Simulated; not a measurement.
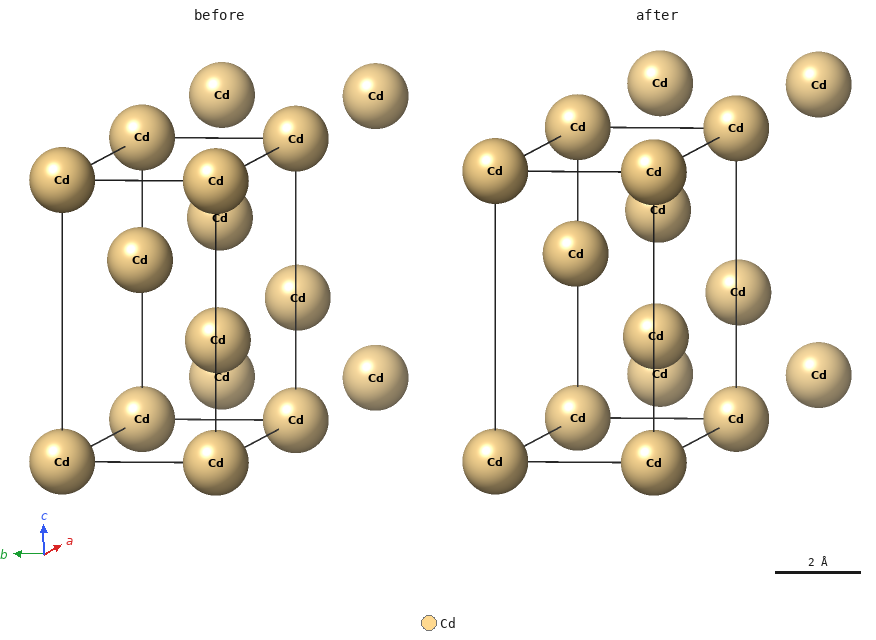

Left: a symmetric starting cell of Cd (made from another compound by putting Cd in place of Hg). Right: the same structure after one change, at the same scale. A spheres-only model of the conventional cell (3 times the calculation's cell), repeated 2 × 1 × 1 with one cell outlined, seen from a free direction. Lengths and directions refer to the drawn axes.

The calculation used DFT PBE, scalar-relativistic, plane waves, PAW. Settings: plane-wave cutoff 420 eV; k-point mesh 15 × 15 × 15; occupations gaussian; smearing width 0.1 eV; no spin polarisation.

> What was changed?

All lengths are scaled by +3.2 % (volume +9.8 %), the atoms keeping their fractional coordinates. No relaxation follows. The starting cell wasn't computed here and needn't be at equilibrium, so the pressure needn't be due to the change alone.

> How do the computed properties respond?

The pressure is −4.3 GPa (not all of it need come from the change, since the unchanged cell can be under pressure at this level too). The principal stresses (compression positive) are −4.7 GPa along c and −4.1 GPa across it. All forces vanish by symmetry. Among the bonded contacts that change: Cd–Cd 3.160 → 3.260 Å. The space group stays R-3m (No. 166).

The PBE single point behind this needed 12 s (wall time) on one thread (processor not recorded). The command was `dft run input.yaml --threads 1 --pin off --max-ram 1331MiB --backend cpu --events-out ev --progress --plain --runs-dir out`. The program was a development build.
